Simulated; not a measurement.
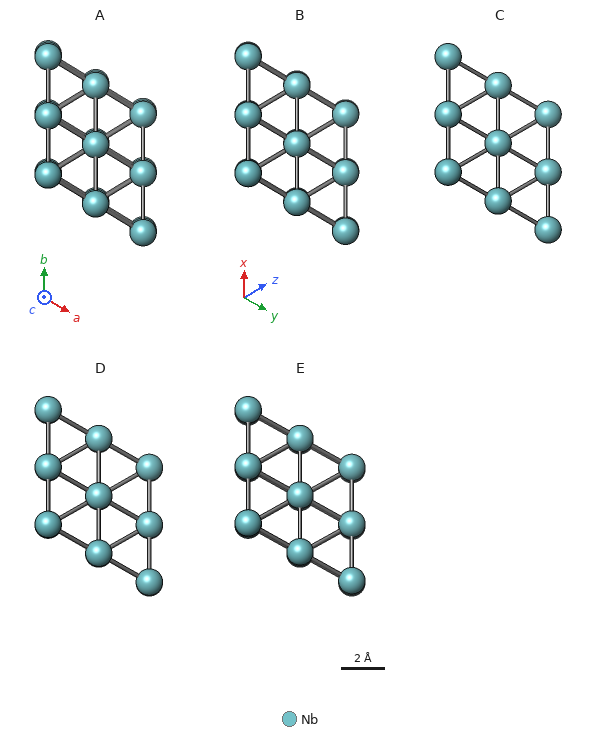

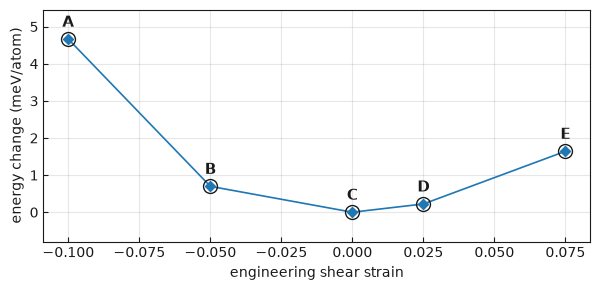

A crystal of Nb (Im-3m): the cell is strained in shear in the yz plane, with the atoms kept at their fractional coordinates. x, y and z are the Cartesian axes of the input. The lettered frames are marked on the plot. A ball-and-stick model of the cell of the calculation, repeated 2 × 2 × 2 with one cell outlined, seen along the c axis.

Level of theory: DFT r2SCAN, scalar-relativistic, plane waves, PAW. Settings: plane-wave cutoff 500 eV; k-point mesh 20 × 20 × 20; occupations gaussian; smearing width 0.15 eV; no spin polarisation. Energies (free energies at the smearing named) are counted from the cell as listed in its source, which wasn't relaxed.

**Read off the main features of the energy profile.**

Of the computed points the lowest is at the strain 0.00, 0.00 meV/atom. The unrelaxed reference is under a pressure of −3.8 GPa. The distortion takes the space group from Im-3m to Fmmm. At the strain −0.10 the cell of the drawing goes a 2.882 → 2.787 Å, b 2.882 → 2.979 Å, c 2.882 → 2.979 Å, α 109.5° → 112.1°.

Cost: 5 of the runs behind this (r2SCAN single point) took 2 to 12 s of wall time each (median 9 s), on one thread (processor not recorded). The program was a development build.
